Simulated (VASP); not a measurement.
**A series of single points on Cu$_{3}$N**

System: Cu$_{3}$N (Pm-3m, 4 atoms in the cell).
Method: Kohn-Sham DFT of a periodic cell, PBEsol, VASP PAW PBE potentials, recommended, no spin polarisation (VASP 6.6.1).

The 7 runs differ only in the geometry, by an even scaling of the cell at fixed fractional positions. The structure derives from an entry of the Crystallography Open Database.

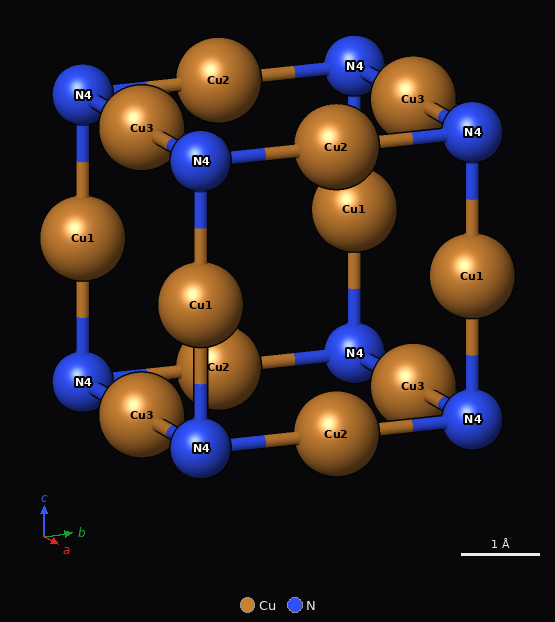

Figure 1. The structure of run 4 (ball-and-stick view of the cell of the calculation, seen slightly off an axis; atoms are numbered from 1 in the order of the input).

### INCAR of run 4
```
SYSTEM = Cu3N
ALGO = Normal
EDIFF = 1E-7
ENCUT = 520
GGA = PS
ISIF = 2
ISMEAR = -1
LASPH = .True.
LCHARG = .True.
LELF = .True.
LREAL = .False.
LVHAR = .True.
LWAVE = .False.
NBANDS = 27
NELM = 100
PREC = Accurate
SIGMA = 0.05
```

### KPOINTS of run 4
```
k-points
0
Gamma
  7 7 7
  0 0 0
```

### POSCAR of run 4
```
Cu3N
1.0
    3.8070000000      0.0000000000      0.0000000000
    0.0000000000      3.8070000000      0.0000000000
    0.0000000000      0.0000000000      3.8070000000
Cu N
3 1
Direct
    0.0000000000      0.0000000000      0.5000000000
    0.0000000000      0.5000000000      0.0000000000
    0.5000000000      0.0000000000      0.0000000000
    0.0000000000      0.0000000000      0.0000000000
```

Command:
```bash
cat potpaw_PBE.64/Cu/POTCAR potpaw_PBE.64/N/POTCAR > POTCAR
mpirun -np 1 vasp_std > vasp.out
```

Run 5 has the same physical settings and fractional positions; its lattice vectors (Å) are:
```
   3.832213    0.000000    0.000000
   0.000000    3.832213    0.000000
   0.000000    0.000000    3.832213
```

### Results, with one run withheld

| run | volume per atom (Å³) | free energy per atom, from the lowest run given (meV) | pressure (GPa) | gap on the mesh (eV) |
| --- | --- | --- | --- | --- |
| 1 | 12.966 | 6.03 | 4.69 | 0.86 |
| 2 | 13.242 | 0.49 | 1.58 | 0.89 |
| 3 | 13.518 | 0.00 | −1.19 | 0.92 |
| 4 | 13.794 | 4.02 | −3.65 | 0.95 |
| 5 | 14.070 | ? | ? | ? |
| 6 | 14.346 | 23.57 | −7.77 | 1.01 |
| 7 | 14.622 | 38.24 | −9.48 | 1.04 |

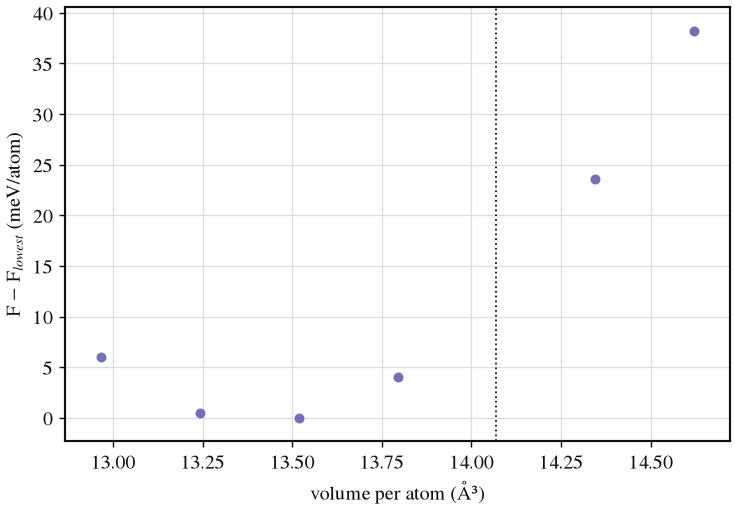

Figure 2. Free energy per atom of the runs given; the dotted line marks run 5.

What should run 5 give?

A cubic polynomial in V^(−2/3) (the Birch–Murnaghan form), fitted to the 6 runs given, misses them by at most 0.01 meV per atom. With x = V^(−2/3) − 0.17442 Å⁻², it reads F = 2.6791 − 2191.5 x + 3.9068e+05 x² + 9.3601e+05 x³ (meV per atom). At run 5 it gives 12.03 meV per atom, and the run itself gives 12.01. The slope of the fit gives a pressure −dF/dV of −5.71 GPa there, and the run prints −5.83 GPa. The two needn't agree exactly: the fit is approximate, and the printed stress carries an error of its own. The fit has its minimum at 13.407 Å³ per atom, where V d²F/dV² gives 133 GPa: the bulk modulus at this level, since symmetry fixes the shape and the positions. The gap on the mesh goes, without turning, from 0.86 eV in run 1 to 1.04 eV in run 7; run 5 has 0.98 eV. These are gaps of this functional on this mesh, which can miss the band edges; they aren't the measured gap.

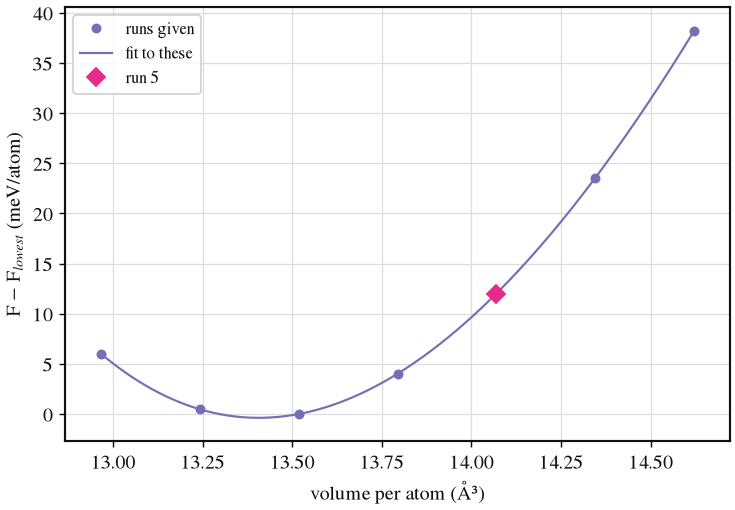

Figure 3. The fit and the withheld run.

### OSZICAR and lines of OUTCAR (run 5)
```
N       E                     dE             d eps       ncg     rms          rms(c)
DAV:   1     0.295447371950E+03    0.29545E+03   -0.17013E+04  1088   0.217E+03
DAV:   2     0.960082950822E+01   -0.28585E+03   -0.27299E+03  1092   0.366E+02
DAV:   3    -0.238355188855E+02   -0.33436E+02   -0.31983E+02  1441   0.154E+02
DAV:   4    -0.251562989822E+02   -0.13208E+01   -0.13073E+01  1541   0.333E+01
DAV:   5    -0.251674299323E+02   -0.11131E-01   -0.11128E-01  1450   0.312E+00    0.163E+01
DAV:   6    -0.231540002338E+02    0.20134E+01   -0.41166E+01  1415   0.142E+02    0.109E+01
DAV:   7    -0.204054633331E+02    0.27485E+01   -0.10518E+01  1335   0.788E+01    0.254E+00
DAV:   8    -0.204237657355E+02   -0.18302E-01   -0.75989E-01  1416   0.659E+00    0.140E+00
DAV:   9    -0.203964005660E+02    0.27365E-01   -0.41717E-02  1332   0.259E+00    0.360E-01
DAV:  10    -0.203950198359E+02    0.13807E-02   -0.12320E-02  1447   0.193E+00    0.133E-01
DAV:  11    -0.203947593346E+02    0.26050E-03   -0.14457E-03  1635   0.706E-01    0.459E-02
DAV:  12    -0.203947166341E+02    0.42700E-04   -0.18307E-04  1630   0.157E-01    0.170E-02
DAV:  13    -0.203947181981E+02   -0.15640E-05   -0.36841E-05  1559   0.599E-02    0.644E-03
DAV:  14    -0.203947180182E+02    0.17996E-06   -0.26574E-06  1522   0.156E-02    0.287E-03
DAV:  15    -0.203947177765E+02    0.24171E-06   -0.88266E-07  1497   0.166E-02    0.149E-03
DAV:  16    -0.203947178011E+02   -0.24587E-07   -0.41662E-08   660   0.304E-03
   1 F= -.20394718E+02 E0= -.20394714E+02  d E =-.803973E-05
[... from OUTCAR:]
  free energy    TOTEN  =       -20.39471780 eV
  energy without entropy =      -20.39470976  energy(sigma->0) =      -20.39471378
 E-fermi :   4.8655     XC(G=0): -10.9244     alpha+bet : -9.9951
  free  energy   TOTEN  =       -20.3947178011 eV
  energy  without entropy=      -20.3947097613  energy(sigma->0) =      -20.39471378
```

Run times: 6 timed runs behind this (PBEsol equation of state; inputs of 4 atoms) took 27 to 34 s of wall time each (median 31 s), on one MPI rank of Intel Xeon Platinum 8488C (Sapphire Rapids). The hosts were shared with other jobs, which can slow a run.
